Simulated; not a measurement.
System: F, space group C2/c, 4 atoms in the primitive cell, relaxed with r2SCAN+rVV10; a = 2.95 Å, b = 2.95 Å, c = 6.48 Å, α = 90.18°, β = 90.18°, γ = 67.05°. Starting point: HSE06, built-in PAW set, no spin polarisation, no spin-orbit coupling, 6×6×2 k mesh, 420 eV cutoff, fixed occupations. Many-body step: G0W0 with empty bands 195, screening cutoff 140 eV and frequency treatment contour deformation.

In HSE06 the smallest gap over these k points is 6.20 eV, with direct gaps of 6.20 eV at Γ, 6.80 eV at Z and 6.83 eV at Y.

> What does G0W0 give?

Over the k points that were corrected, the smallest gap goes from 6.20 eV in HSE06 (direct at Γ) to 11.11 eV in G0W0 (direct at Γ), a change of +4.91 eV (+79 %). Counted from the valence top, the lowest empty level moves by +4.91 eV at Γ, +5.01 eV at Z and +5.09 eV at Y; over the 26 points that were corrected the shifts run from +4.91 to +5.13 eV: a spread of 0.22 eV on a mean of 5.06 eV, so one scissor shift describes this level well. The quasiparticle weight (renormalisation factor) lies between 0.84 and 0.86 for the top filled and first empty levels.

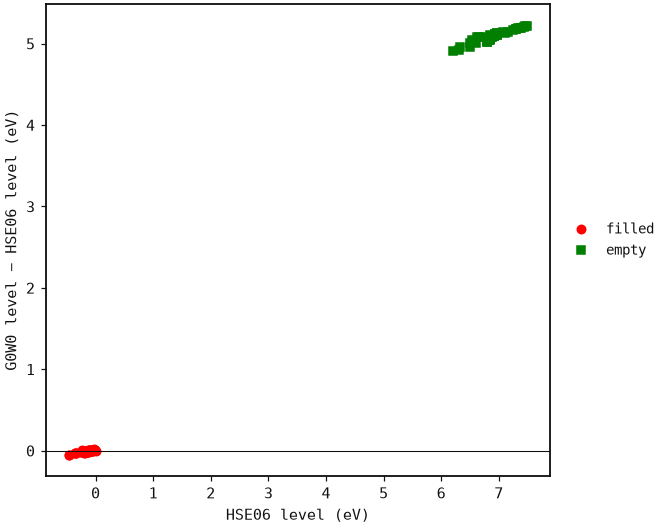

Change of each level from HSE06 to G0W0 against its HSE06 energy, both sets counted from their own valence top.

```
k point  HSE06 direct gap (eV)  G0W0 direct gap (eV)
      Γ                   6.20                 11.11
      Z                   6.80                 11.81
      Y                   6.83                 11.94
```

The k mesh is coarse (spacing up to 0.48 Å⁻¹), so the values aren't converged, least of all with exact exchange. The PAW data sets were made with another functional. The cell comes from a database of computed structures, and whether it is the stable form of this composition wasn't checked. Bands, cutoffs and mesh are finite, so these values aren't at the basis limit.

The run behind this (4 atoms in its input) took 4.7 min (wall time) on 2 threads of Arm Neoverse V1, with a peak memory of 1.2 GiB. The command was `dft run input.yaml --threads 2 --pin off --max-ram 3686MiB --backend cpu --events-out ev --progress --plain --runs-dir out`. The host was shared, so the time is rough. The program was a development build.
